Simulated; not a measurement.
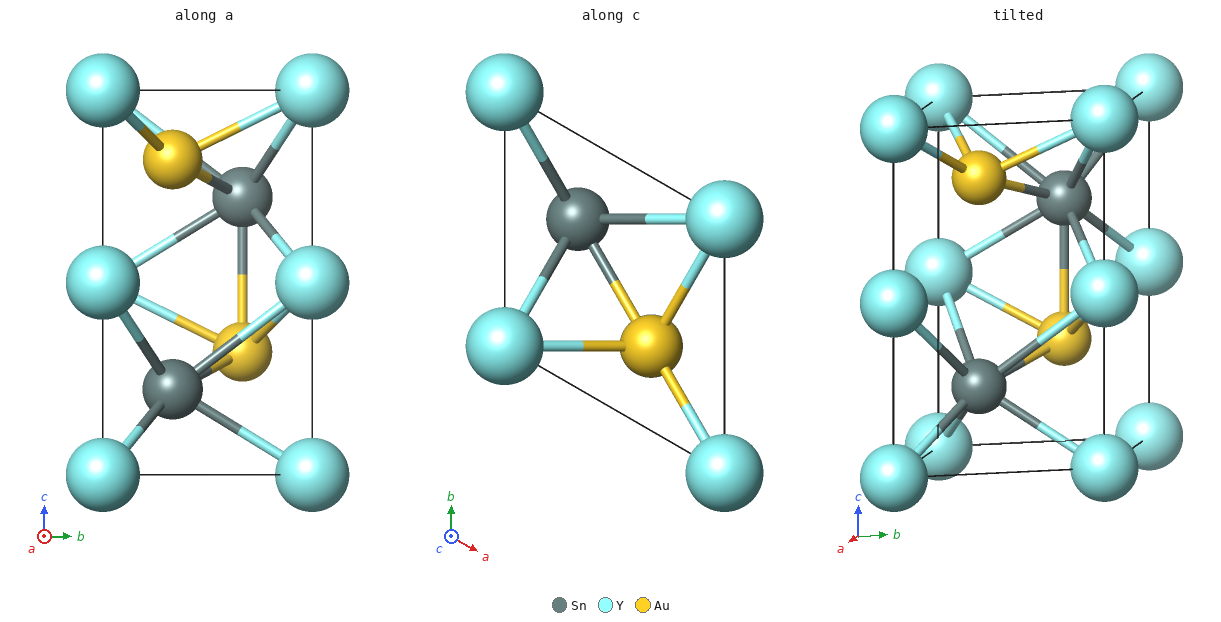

The crystal in a ball-and-stick representation, seen along the a axis, along the c axis and slightly off an axis. The box is the conventional unit cell; atoms on or close to its faces, edges and corners are drawn wherever they repeat.

Chemical formula YSnAu. It is primitive hexagonal, space group P6_3mc (No. 186). Cell content: 2 Y, 2 Sn, 2 Au, that is 2 formula units. The numbers of neighbours within bonding distance are Y 9, Sn 10 and Au 7.

The geometry is that of a structure as deposited in the Crystallography Open Database, scaled to 101.2 % of the listed volume, without relaxation. It was run through an electronic-structure code as a DFT input.

Timing: the run behind this (6 atoms in its input) took 77 s of wall time on one thread (processor not recorded). The program was a development build.
